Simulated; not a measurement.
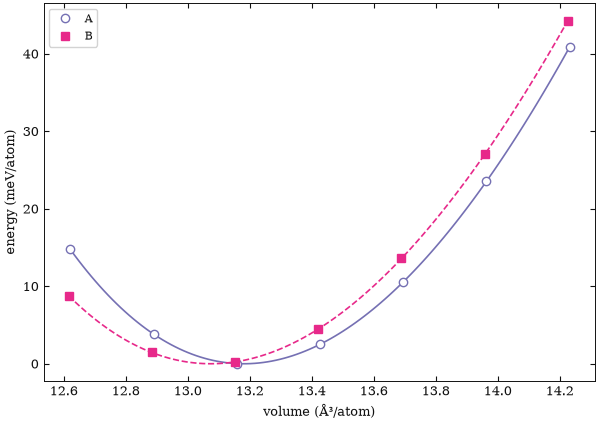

The figure compares two calculations of the energy against volume, each curve from its own zero. The first is for BaOsO₃, space group Pm-3m (No. 221).

The cell holds 5 atoms.

Calculation: plane-wave DFT, no spin polarisation; energies at scaled volumes of the given cell, shape and fractions fixed, counted from the fit's minimum, third-order Birch-Murnaghan fit. Level: PBE.

k mesh 7×7×7; occupations Fermi–Dirac; smearing width 0.05 eV; potentials built-in PAW; wave cutoff 420 eV; density cutoff 1680 eV.

In the second, Os is replaced by Ru on all its sites, which gives BaRuO₃ in the same structure.

Question: Which of A and B is the second calculation, and what did the change do?

Answer: B. The equilibrium volume falls from 13.18 to 13.07 Å³/atom (−0.8 %) and the bulk modulus falls from 182 to 164 GPa (−10 %).

V0 and the bulk modulus come from third-order Birch–Murnaghan fits.

Timing: of two timed runs behind this (PBE equation of state; inputs of 5 atoms), the shorter took 10 s of wall time and the longer 12 s, on 2 threads of Arm Neoverse V1 or Arm Neoverse V2. The hosts were shared, and the program was a development build.
